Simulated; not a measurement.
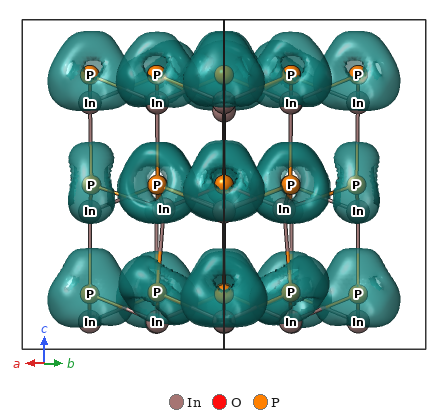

Figure. O on a phosphorus site in InP (54-site supercell, charge +1 at the neutral defect's positions). Change of density from the neutral defect, for each electron removed, positive where density is lost: teal surfaces at +0.0015, none at −0.0015 1/Å³, in the supercell (defect at the centre) seen along [110] (the regions close to the nuclei are left out). Cores are masked to 0.9 Å (In), 0.6 Å (O) and 0.8 Å (P).

Host space group F-43m; k mesh 1×1×1 (Γ alone, too coarse to place levels well against the band edges), Gaussian smearing of 0.05 eV; spin-polarised; the charge is compensated by a uniform background, with no correction for the cell's size. The defect started at one place with small seeded moments; other sites and spin states weren't tried.

All numbers below come from an electronic-structure code, DFT PBE, scalar-relativistic, plane waves, PAW.

Core electrons are frozen (PAW), so the fields are smoothed inside the atomic spheres.

**Where does the charge come from or go?**

The map is the change of the whole density, so it holds the host's screening as well as the carrier: under 10 % of it stands above the even share that like atoms far from the site hold, and under 10 % lies on the five atoms within 2.3 Å of the site, out of 54.
Shares are sums over atomic cells sized by the Bader volumes.
The moment goes from 0.0 to 0.2 μB; a value that isn't whole means levels partly filled under the smearing.
The charged cell has no gap at its Fermi level and the moment changes by less than the charge: the charge is exchanged largely with partly filled bands or levels, so in this small cell it isn't a clean charge state of the defect, whatever the isolated defect does.
The neutral cell has no gap at its Fermi level: its highest electrons sit in a partly filled band, so moments needn't be whole; PBE's narrow gaps, its spreading of carriers and the small cell can add to this.

Time and hardware: 4 timed runs behind this (inputs of 54 atoms) needed 5.2 s to 2.9 min of wall time each, on 8 threads of Intel Xeon Platinum 8259CL (Skylake/Cascade Lake). Launch command: `dft run input.yaml --threads 8 --pin off --max-ram 16384MiB --backend cpu --events-out ev --progress --plain --runs-dir out`. The machines were shared, so the times are rough. The program was a development build.
